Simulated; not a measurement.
Structure data:

```
Al Cu
1.0
     4.10181    0.00000    0.00000
    -2.05091    3.55227    0.00000
     0.00000    0.00000   12.97972
Al Cu
6 4
Direct
  0.00000 0.00000 0.41515
  0.00000 0.00000 0.03072
  0.66667 0.33333 0.54977
  0.66667 0.33333 0.16533
  0.33333 0.66667 0.66497
  0.33333 0.66667 0.28053
  0.66667 0.33333 0.73814
  0.66667 0.33333 0.35371
  0.33333 0.66667 0.47660
  0.33333 0.66667 0.09216
```

### Describe what this structure looks like.

Formula: Al$_{3}$Cu$_{2}$. The symmetry is that of P3m1 (No. 156), on a primitive hexagonal lattice. Cell content 6 Al, 4 Cu; Z = 2. The contacts within bonding distance build Al3Cu2 layers parallel to (001).

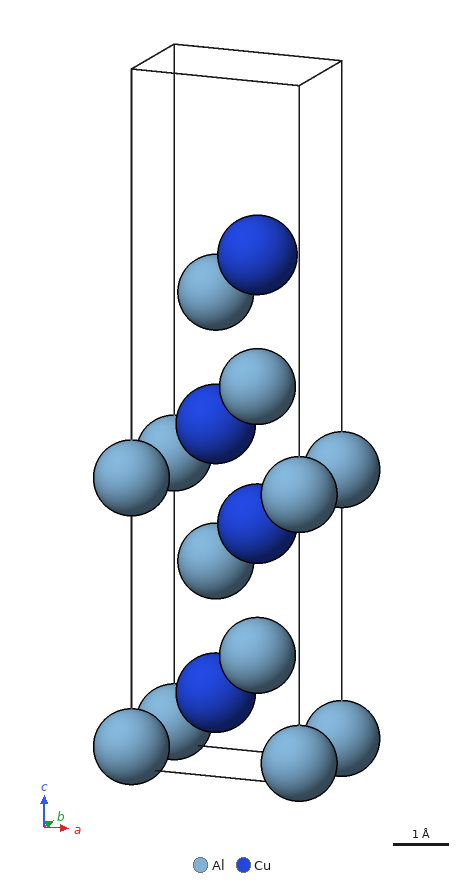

The image is a spheres-only drawing of a crystal, viewed slightly off an axis. The conventional unit cell is outlined; an atom on or near a face, edge or corner is repeated at each equivalent position.

The starting point was a structure listed in the Materials Project. The crystal was then opened or pressed together across a cut. The program was used for an electronic-structure calculation on it.

At this level of theory the cell isn't at rest (forces up to 0.9 eV/Å), so its distances can differ from those at equilibrium, the more so the softer the solid.

The r2SCAN single point behind this (10 atoms in its input) took 3.1 min of wall time on 2 threads of Intel Xeon at 2.5 GHz (Skylake/Cascade Lake), with a peak memory of 1.3 GiB. Launch command: `dft run input.yaml --threads 2 --pin off --max-ram 5120MiB --backend cpu --events-out ev --progress --plain --runs-dir out`. The host was shared with other jobs. The program was a development build.
